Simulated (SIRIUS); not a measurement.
## Energy of C along an even scaling of the cell

System: C (2 atoms in the cell).
Method: Kohn-Sham DFT of a periodic cell, PBEsol, dojo-sr-pbesol-0.4.1-standard, no spin polarisation (SIRIUS 7.10.0).

The 7 runs differ only in the geometry, by an even scaling of the cell at fixed fractional positions. The structure derives from an entry of the Crystallography Open Database.

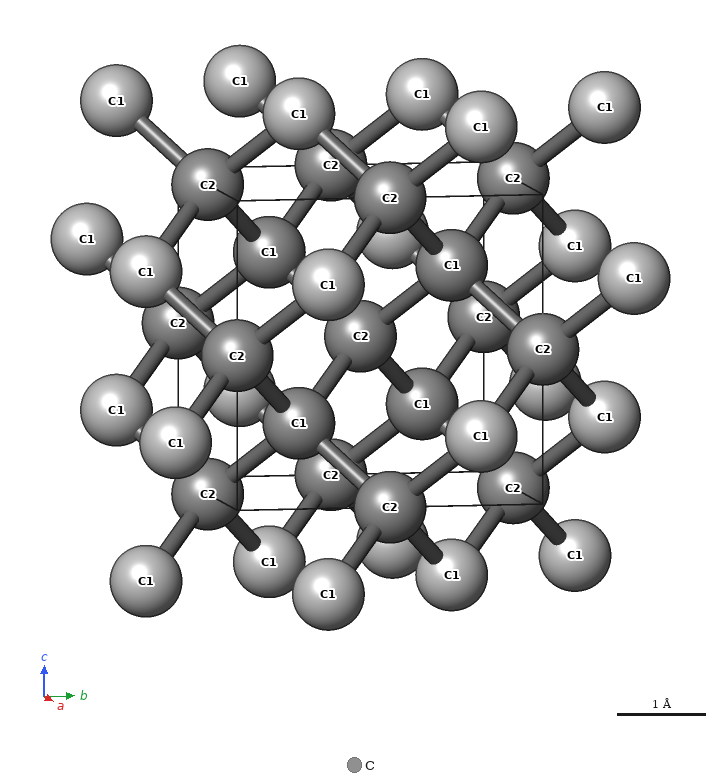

Figure 1. The structure of run 4 (ball-and-stick view of the cell 4 times as large as that of the calculation, set on its symmetry axes, seen slightly off an axis; neighbours outside the cell are drawn fainter; atoms are numbered from 1 in the order of the input).

### Input of run 4
```
{
  "control": {
    "processing_unit": "cpu",
    "verbosity": 2,
    "num_bands_to_print": 10,
    "print_forces": true,
    "print_stress": true
  },
  "parameters": {
    "electronic_structure_method": "pseudopotential",
    "xc_functionals": ["XC_GGA_X_PBE_SOL", "XC_GGA_C_PBE_SOL"],
    "gk_cutoff": 9.1,
    "pw_cutoff": 18.2,
    "ngridk": [13, 13, 13],
    "shiftk": [0, 0, 0],
    "smearing": "fermi_dirac",
    "smearing_width": 0.0018374661,
    "num_bands": 10,
    "num_mag_dims": 0,
    "num_dft_iter": 100,
    "energy_tol": 1e-08,
    "density_tol": 1e-06
  },
  "iterative_solver": {
    "type": "davidson",
    "min_tolerance": 1e-09,
    "tolerance_scale": [0.1, 0.25]
  },
  "mixer": {
    "type": "anderson",
    "beta": 0.7,
    "max_history": 8
  },
  "settings": {
    "tol_ne": 1e-10,
    "pseudo_grid_cutoff": 6.5
  },
  "unit_cell": {
    "lattice_vectors": [
      [0.0, 3.370080878874, 3.370080878874],
      [3.370080878874, 0.0, 3.370080878874],
      [3.370080878874, 3.370080878874, 0.0]
    ],
    "atom_coordinate_units": "lattice",
    "atom_types": ["C"],
    "atom_files": {
      "C": "C.json"
    },
    "atoms": {
      "C": [
        [0.75, 0.75, 0.75],
        [0.5, 0.5, 0.5]
      ]
    }
  }
}
```

Command:
```bash
upf_to_json C.upf
OMP_NUM_THREADS=1 sirius.scf --input=sirius.json --output=out.json --task=0
```

Run 5 differs from it as follows:
```diff
-      [0.0, 3.370080878874, 3.370080878874],
-      [3.370080878874, 0.0, 3.370080878874],
-      [3.370080878874, 3.370080878874, 0.0]
+      [0.0, 3.392399945638, 3.392399945638],
+      [3.392399945638, 0.0, 3.392399945638],
+      [3.392399945638, 3.392399945638, 0.0]
```

### Results, with one run withheld

```tsv
run	volume per atom (Å³)	free energy per atom, from the lowest run given (meV)	pressure (GPa)	gap on the mesh (eV)
1	5.332	24.25	27.13	4.20
2	5.445	8.90	16.05	4.15
3	5.558	1.05	5.96	4.10
4	5.672	0.00	−3.22	4.05
5	5.785	?	?	?
6	5.899	15.97	−19.18	3.96
7	6.012	31.91	−26.10	3.92
```

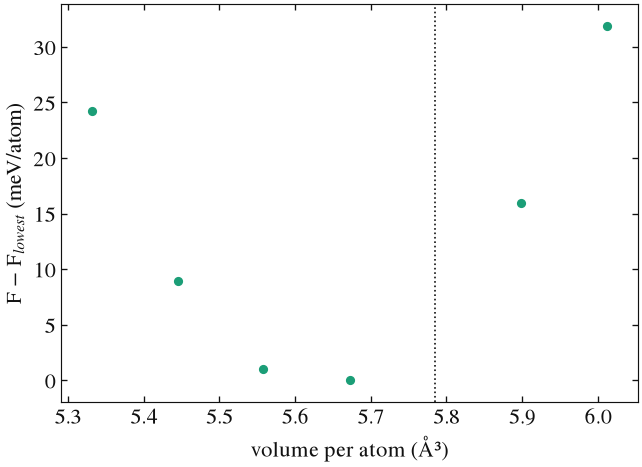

Figure 2. Free energy per atom of the runs given; the dotted line marks run 5.

What should run 5 give?

A cubic polynomial in V^(−2/3) (the Birch–Murnaghan form), fitted to the 6 runs given, misses them by at most 0.02 meV per atom. With x = V^(−2/3) − 0.31544 Å⁻², it reads F = −0.35914 − 150.39 x + 1.7848e+05 x² − 87195 x³ (meV per atom). At run 5 it gives 5.12 meV per atom, and the run itself gives 5.17. The slope of the fit gives a pressure −dF/dV of −11.39 GPa there, and the run prints −11.57 GPa. The two needn't agree exactly: the fit is approximate, and the printed stress carries an error of its own. The fit has its minimum at 5.633 Å³ per atom, where V d²F/dV² gives 450 GPa: the bulk modulus at this level, since symmetry fixes the shape and the positions. The gap on the mesh goes, without turning, from 4.20 eV in run 1 to 3.92 eV in run 7; run 5 has 4.01 eV. These are gaps of this functional on this mesh, which can miss the band edges; they aren't the measured gap.

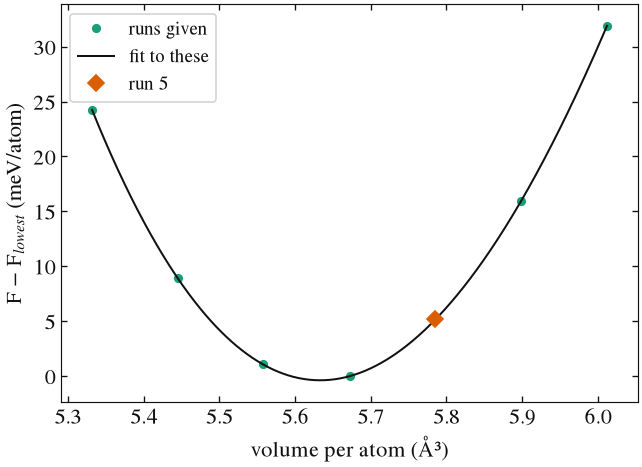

Figure 3. The fit and the withheld run.

### Some lines of the output (run 5)
```
[...]
[find] Total energy                   :     -12.00789139 (Ha),     -24.01578277 (Ry)
[find] Free energy (E-TS)             :     -12.00789139 (Ha),     -24.01578277 (Ry)
[find] band gap (eV)                  :       4.00805933
[find] Efermi                         :       0.58456768
[find] Total energy                   :     -12.00789139 (Ha),     -24.01578278 (Ry)
[find] Free energy (E-TS)             :     -12.00789139 (Ha),     -24.01578278 (Ry)
[find] band gap (eV)                  :       4.00795884
[find] Efermi                         :       0.58456886
[find] band gap (eV)                  :       4.00798812
[find] Efermi                         :       0.58456851
[find] band gap (eV)                  :       4.00798331
[find] Efermi                         :       0.58456855
[find] band gap (eV)                  :       4.00798805
[find] Efermi                         :       0.58456849
```

Cost: 7 timed runs behind this (PBEsol single point; inputs of 2 atoms) took 18 to 24 s of wall time each (median 24 s), on one thread of Arm Neoverse N1. The hosts were shared with other jobs, which can slow a run.
